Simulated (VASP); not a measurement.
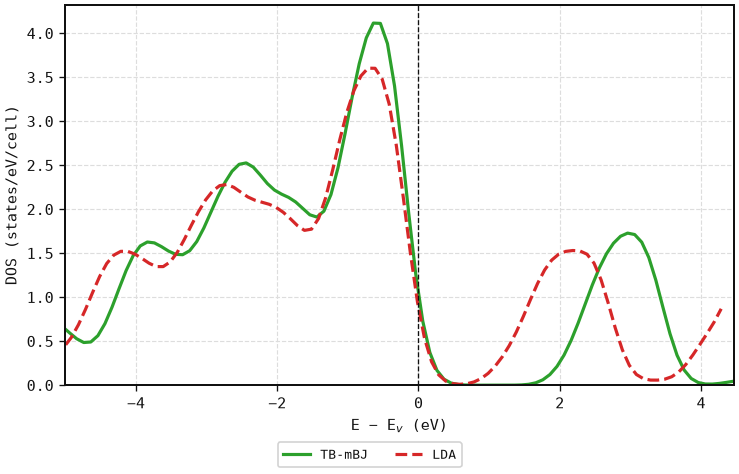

Total densities of states of CdI2-type SnS₂, space group P-3m1, 3 atoms in the cell (a = 3.667 Å, c = 5.811 Å (hexagonal axes)), by two methods on the same cell. The DOS curves are built from the levels of the k mesh with Gaussians 0.55 eV wide, which also blur the band edges; ripples of that width can come from the mesh. Each is counted from its own valence-band top.

Q: What changes from one method to the other?

A: TB-mBJ gives a gap of 2.06 eV and LDA gives a gap of 1.12 eV.

Settings. TB-mBJ: VASP PAW PBE potentials, release 64 (Sn_d, S), no spin polarisation, no spin-orbit coupling, 9×9×5 k mesh, 520 eV cutoff, Gaussian smearing of 0.03 eV (VASP 6.6.1). LDA: VASP PAW LDA potentials, release 64 (Sn_d, S), no spin polarisation, no spin-orbit coupling, 9×9×5 k mesh, 520 eV cutoff, Gaussian smearing of 0.03 eV (VASP 6.6.1).

Gaps are the smallest over all k points computed. Spin-orbit coupling is left out, which matters for Sn. The cell was derived from a database entry in an earlier step, so it needn't be the measured one. TB-mBJ: the PAW data sets were made with another functional. TB-mBJ: this is a model potential built to give gaps, with no total energy. LDA, GGA and most meta-GGA functionals understate gaps.

Wall-clock times with 3 atoms in the input: LDA band structure, 54 s; TB-mBJ band structure, 2.5 min. They ran on 2 MPI ranks of Intel Xeon 6975P-C (Granite Rapids). Launch command: `mpirun -np 2 vasp_std > vasp.out`. The times give a sense of scale, and aren't a controlled comparison. The hosts were shared, so the times are rough.
